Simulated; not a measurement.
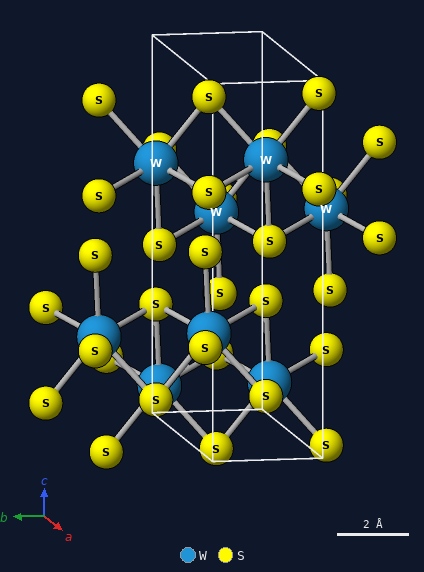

Starting structure of crystalline WS₂ (a generated structure, set up in P6_3/mmc). Style: ball-and-stick. Shown: the cell of the calculation, repeated 2 × 2 × 1 with one cell outlined, from a free direction.

Case: Se → S on all its sites, cell and atoms relaxed.

Method: DFT PBEsol, scalar-relativistic, plane waves, PAW.

The input:
```yaml
crystal:
  lattice:
    - [3.1054503404, 0.0, 0.0]
    - [-1.5527251702, 2.689398885, 0.0]
    - [0.0, 0.0, 12.5540352696]
  atoms:
    - { symbol: W, position: [0.6666666667, 0.3333333333, 0.75] }
    - { symbol: W, position: [0.3333333333, 0.6666666667, 0.25] }
    - { symbol: S, position: [0.3333333333, 0.6666666667, 0.8766071965] }
    - { symbol: S, position: [0.6666666667, 0.3333333333, 0.3766071965] }
    - { symbol: S, position: [0.3333333333, 0.6666666667, 0.6233928035] }
    - { symbol: S, position: [0.6666666667, 0.3333333333, 0.1233928035] }
basis:
  ecutwfc: 420
kpoints:
  mp_grid: { grid: [12, 12, 4] }
hamiltonian:
  xc: pbesol
scf:
  occupations: { method: gaussian, width: 0.02 }
output:
  forces: true
  stress: true
  eigenvalues: true
  write_density: true
  write_potential: true
  elf: true
  volumetric_format: npy
relax:
  adjacent_minimum: "off"
  f_tol: 0.01
  max_steps: 60
  cell: { stress_tol: 0.1 }
```

Run as
```bash
dft run input.yaml --threads 1 --pin off --max-ram 2560MiB --backend cpu --events-out ev --progress --plain --runs-dir out
```

**What does the optimiser find from here?**

Over 2 accepted moves (4 points after the start) the energy falls by 38.3 meV per cell of the calculation. Largest force component: 0.15 eV/Å at the start, 0.0034 eV/Å at the end. The pressure goes from 2.05 to −0.01 GPa. The line search rejected the trial step at point 1 of the run, counted from 0. The SCF was repeated once at an unchanged geometry on a basis and grid sized afresh for the cell, which shifted the energy by 0.6 meV per cell of the calculation at most. The largest moves relative to the cell, 0.036 Å, are those of S3, S4, S5 and S6. S3 goes along −c. W stays in place. The drawn cell changes as follows: a = b 3.105 → 3.146 Å (+1.3 %), c 12.554 → 12.666 Å (+0.9 %); the volume changes by +3.6 %. Near-neighbour distances that change, for instance: W1–W1 3.105 → 3.146 Å. The space group stays P6_3/mmc (No. 194). The run took 32 s on 1 thread of Intel(R) Xeon(R) 6975P-C (Granite Rapids) (shared host), peak memory 0.5 GiB.

History of the run:

```
step  E − E(0), meV/atom  largest force component, eV/Å  pressure, GPa  volume, Å³/atom                      note
   0                0.00                         0.1508           2.05           17.475                          
   1               16.14                         0.4735          -2.07           19.021                  rejected
   2               -6.24                         0.0041          -0.15           18.082                          
   3               -6.28                         0.0032          -0.02           18.100                          
   4               -6.39                         0.0034          -0.01           18.100  same geometry, new basis
```

After the run, drawn alike:

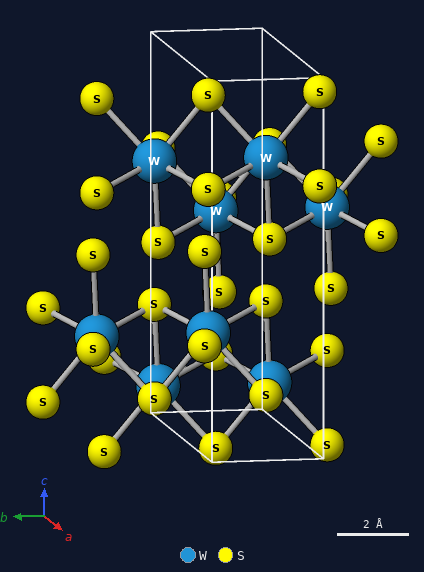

Limits of the set-up: without a dispersion correction the spacing of layers or molecules that only dispersion holds together is unreliable.
